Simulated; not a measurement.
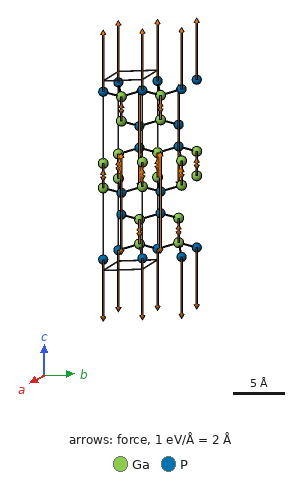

Starting geometry of a crystal of GaP (set up in R-3m) with the computed forces as orange arrows. A ball-and-stick model of the conventional cell (3 times the calculation's cell), repeated 1 × 2 × 1 with one cell outlined, seen slightly off an axis. Lengths and directions refer to the drawn axes.

Case: relaxed kmesh: [1, 1, 1] Gamma-centred.

The calculation used DFT PBE, scalar-relativistic, plane waves, PAW. Settings: plane-wave cutoff 420 eV; k-point mesh 1 × 1 × 1; occupations gaussian; smearing width 0.02 eV; no spin polarisation; cell and atoms relaxed; force threshold 0.01 eV/Å; at most 60 steps.

**Is this structure relaxed? If not, where do the atoms go?**

It isn't relaxed: the largest force vector, on P atoms, is 3.18 eV/Å. The final displacements have little in common with the starting forces (cosine between the two patterns −0.18). The energy falls by 13.066 eV per cell of the calculation in 24 accepted moves (28 points after the start). The largest force component goes from 3.2 to 0.0009 eV/Å. The pressure goes from 25.13 to 0.00 GPa. The line search rejected the trial step at point 15 of the run, counted from 0. At 3 points the geometry stayed and the basis and grid were re-selected for the new cell (energy shift of 0.627 eV per cell of the calculation at most each time). The largest moves relative to the cell, 1.22 Å, are those of Ga atoms. Largest moves by element: Ga 1.22 Å, P 0.14 Å. The volume changes by +110.9 %, with a = b 3.886 → 5.519 Å (+42.0 %), c 19.292 → 20.176 Å (+4.6 %). Some distances before and after: Ga–Ga 2.494 → 5.048 Å, Ga–P 2.403 → 3.191 Å, P–P 2.214 → 2.033 Å. Near contacts open: Ga–Ga (2.49 → 5.05 Å). The space group stays R-3m (No. 166). The run took 30 s on 1 thread of Arm Neoverse V1 (shared host), peak memory 0.34 GiB.

Limits of the set-up: the k-point mesh may be coarse for a cell with partly filled bands.
